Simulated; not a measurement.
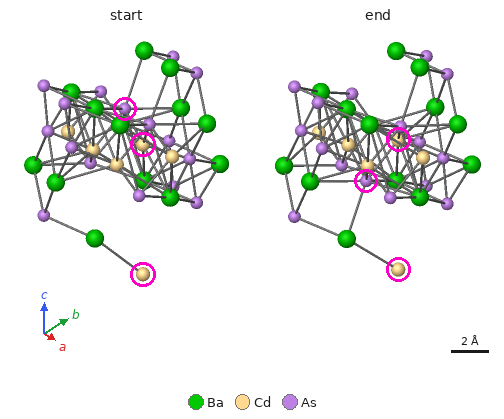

The two relaxed end points of a path for a defect cell of composition Ba6Cd4As7 with an As vacancy (17 atoms in the cell). The picture is a ball-and-stick view of the atoms within 6.4 Å of the middle of the path, seen slightly off an axis. The atoms that move most are ringed. Bonds to atoms that aren't drawn are left out.

Method: DFT, PAW plane waves, PBE.

The input:
```yaml
crystal:
  lattice:
    - [2.7e-07, 9.20755, 1.1e-07]
    - [8.53740793, -2.30188775, -3.0e-08]
    - [2.770628, 0.0, -6.751451]
  atoms:
    - { symbol: Ba, position: [0.06915758, 0.2861022, 0.4208869] }
    - { symbol: Ba, position: [0.43081132, 0.71746908, 0.57639219] }
    - { symbol: Ba, position: [-0.00127537, -0.00311793, 0.00562623] }
    - { symbol: Cd, position: [0.16372467, 0.66145615, 0.96850709] }
    - { symbol: Cd, position: [0.33727626, 0.33895507, 0.02750412] }
    - { symbol: As, position: [0.10250606, 0.41474525, 0.8091564] }
    - { symbol: As, position: [0.39463776, 0.58299117, 0.18978641] }
    - { symbol: As, position: [0.24906371, 0.99030056, 0.66737823] }
    - { symbol: As, position: [0.25381847, 0.012285, 0.32658661] }
    - { symbol: Ba, position: [0.57204863, 0.2820298, 0.42004994] }
    - { symbol: Ba, position: [0.92622462, 0.71629384, 0.57706635] }
    - { symbol: Ba, position: [0.49882192, -0.00111644, 0.00155821] }
    - { symbol: Cd, position: [0.6622295, 0.66206121, 0.97337717] }
    - { symbol: Cd, position: [0.83889817, 0.34120326, 0.02916628] }
    - { symbol: As, position: [0.89569301, 0.58083711, 0.18938602] }
    - { symbol: As, position: [0.74761114, 0.98537523, 0.67511768] }
    - { symbol: As, position: [0.75681012, 0.01145208, 0.3241311] }
kpoints:
  mp_grid: { grid: [2, 2, 2] }
magnetization:
  spin_polarized: false
scf:
  occupations: { method: fermi_dirac, width: 0.05 }
hamiltonian:
  pseudopotentials: { kind: paw }
  xc: pbe
basis:
  ecutwfc: 420
neb:
  images: 3
  relax_end_points: true
  climbing: true
  f_tol: 0.1
  max_iterations: 40
  order_check: false
  final_atoms:
    - { symbol: Ba, position: [0.06915758, 0.2861022, 0.4208869] }
    - { symbol: Ba, position: [0.43081132, 0.71746908, 0.57639219] }
    - { symbol: Ba, position: [-0.00127537, -0.00311793, 0.00562623] }
    - { symbol: Cd, position: [0.16372467, 0.66145615, 0.96850709] }
    - { symbol: Cd, position: [0.33727626, 0.33895507, 0.02750412] }
    - { symbol: As, position: [0.10250606, 0.41474525, 0.8091564] }
    - { symbol: As, position: [0.60311221, 0.40554631, -0.19003012] }
    - { symbol: As, position: [0.24906371, 0.99030056, 0.66737823] }
    - { symbol: As, position: [0.25381847, 0.012285, 0.32658661] }
    - { symbol: Ba, position: [0.57204863, 0.2820298, 0.42004994] }
    - { symbol: Ba, position: [0.92622462, 0.71629384, 0.57706635] }
    - { symbol: Ba, position: [0.49882192, -0.00111644, 0.00155821] }
    - { symbol: Cd, position: [0.6622295, 0.66206121, 0.97337717] }
    - { symbol: Cd, position: [0.83889817, 0.34120326, 0.02916628] }
    - { symbol: As, position: [0.89569301, 0.58083711, 0.18938602] }
    - { symbol: As, position: [0.74761114, 0.98537523, 0.67511768] }
    - { symbol: As, position: [0.75681012, 0.01145208, 0.3241311] }
```

Command:
```bash
dft run input.yaml --threads 4 --pin off --max-ram 8192MiB --backend cpu --events-out ev --progress --plain --runs-dir out
```

Q: Predict the minimum-energy path and its barrier.

A: The barrier is about 2.19 eV in both directions, with image 2 at the top; the ends have nearly the same energy. An As atom travels furthest, 4.37 Å from end to end, along [1 −1 −2], on a path that bends up to 0.51 Å away from the straight line. At the highest image its nearest neighbour (Cd) is 2.59 Å away, against 2.78 Å at the start, and the surrounding atoms stand up to 2.10 Å off the mean of their end positions. The band converged in 20 iterations. The largest component of the band force went from 45 to 0.097 eV/Å. The climbing image converged on the top of the path. Its curvatures weren't checked. The force threshold of 0.1 eV/Å is loose, so the barrier is approximate.

Energies of the converged images:

```
image  path (Å)  E (eV)
    0      0.00   0.000
    1      1.96   0.797
    2      3.90   2.191
    3      5.57   0.898
    4      7.24   0.000
```

The geometry at the top of the path:

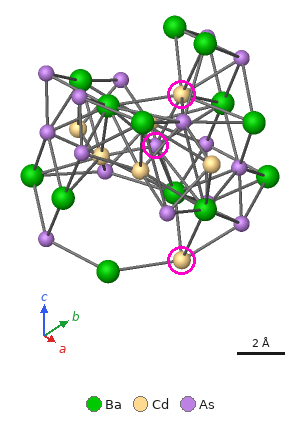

Limits of the set-up: the k-point mesh may be coarse for a cell with partly filled bands; the periodic images lie only 7.3 Å apart, so the values are limited by the cell's size.

Cost: 18 min on 4 threads of Arm Neoverse V1, on a shared host, peak memory 3.2 GiB.
